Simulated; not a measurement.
## Electronic structure of NdO in real space

The calculation's input:

```
crystal:
  lattice:
    - [0.0, 2.5088646973, 2.5088646973]
    - [2.5088646973, 0.0, 2.5088646973]
    - [2.5088646973, 2.5088646973, 0.0]
  atoms:
    - { symbol: Nd, position: [0.0, 0.0, 0.0], spin: 3.0 }
    - { symbol: O, position: [0.5, 0.5, 0.5] }
hamiltonian:
  xc: pbe
  pseudopotentials: { kind: paw }
magnetization:
  spin_polarized: true
kpoints:
  mp_grid: { grid: [9, 9, 9] }
scf:
  occupations: { method: fermi_dirac, width: 0.05 }
output:
  forces: true
  stress: true
  eigenvalues: true
  write_density: true
  write_potential: true
  elf: true
  volumetric_format: npy
```

Launched as:

```sh
dft run input.yaml --threads 2 --pin off --max-ram 5120MiB --backend cpu --events-out ev --progress --plain --runs-dir out
```

Below, planes, directions and counts refer to the conventional cell (a = 5.02 Å, b = 5.02 Å, c = 5.02 Å, α = 90.00°, β = 90.00°, γ = 90.00°).

Space group Fm-3m; a structure from a database of computed crystals, not necessarily the ambient phase; the SCF solution may not be the lowest one; no Hubbard U on the f states and no spin–orbit coupling; the program warned that an open shell was started evenly filled; spin-polarised.

Theory: Kohn-Sham DFT of a periodic cell, PBE, built-in PAW.

The density is the valence pseudo-density of a PAW calculation; it isn't the true density close to the nuclei.

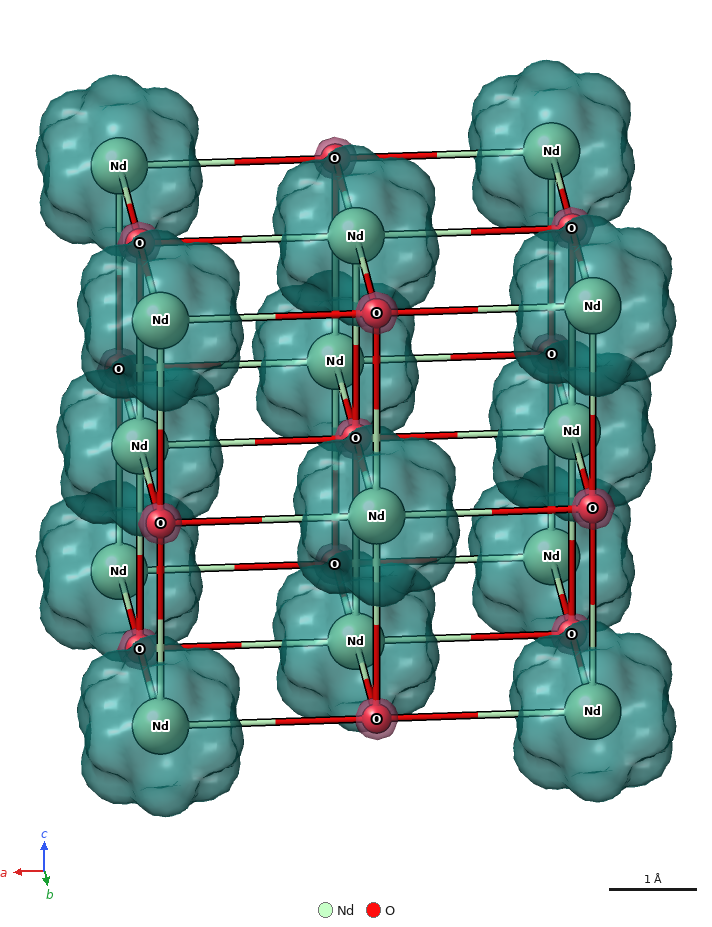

Figure 1. Isosurfaces of the spin density (up minus down) at +0.1 (teal) and −0.1 e/Å³ (pink), seen at an oblique angle. Sticks mark near contacts.

Q: Describe the spin distribution.

A: The spin density sits on Nd: +3.2 μB (×4) in one cell of 8 atoms, with smaller moments on O (up to −0.05 μB): parallel moments, as they must be, since the calculation's own cell holds one magnetic site. The cell of the calculation (2 atoms) carries 3.6 μB of net spin moment.

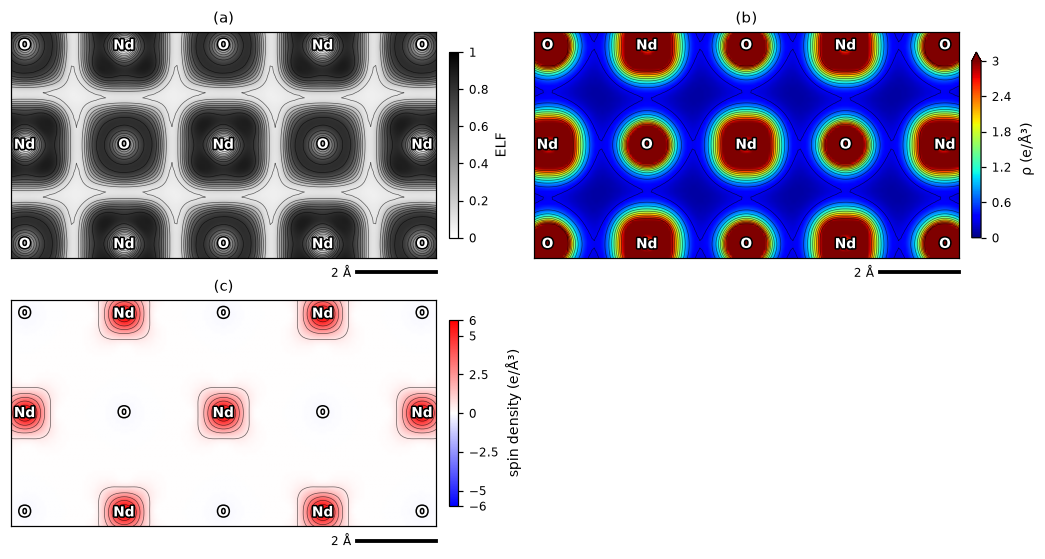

Figure 2. (a) ELF; (b) valence electron density; (c) spin density on the (100) plane of the conventional cell.

Q: Interpret the plot.

A: Atoms in the plane: Nd and O. Nd–O (2.51 Å): ρ is about 0.33 e/Å³ halfway; the ELF is about 0.10 at the midpoint: no shared electron pair shows on this line. Between the atoms the lowest density in this plane is 0.1 e/Å³. The features right at Nd lie inside the PAW spheres, where the map follows smoothed inner orbitals and isn't to be read closely.

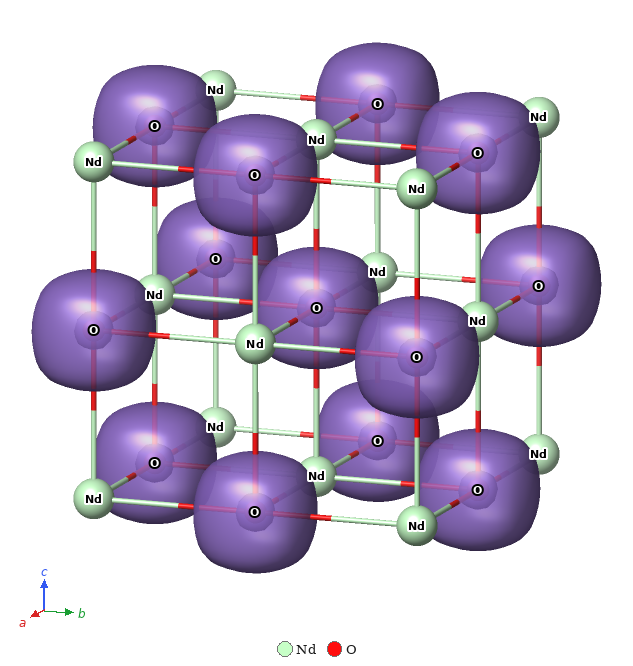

Figure 3. Isosurface of the electron localisation function at 0.6 (purple), seen slightly off an axis. Only the valence region is drawn (cores and ρ < 0.01 e/Å³ removed). Sticks mark near contacts.

Q: What do the ELF domains correspond to?

A: At this value the surface marks out four regions wrapped around O (the valence shell of each), counted in one cell of 8 atoms. Any copies at cell faces, edges or corners count once.

Run time: the PBE single point behind this (2 atoms in its input) took 3.8 s of wall time on 2 threads of Intel Xeon Platinum 8581C (Emerald Rapids), with a peak memory of 0.38 GiB. The host was shared, and the program was a development build.
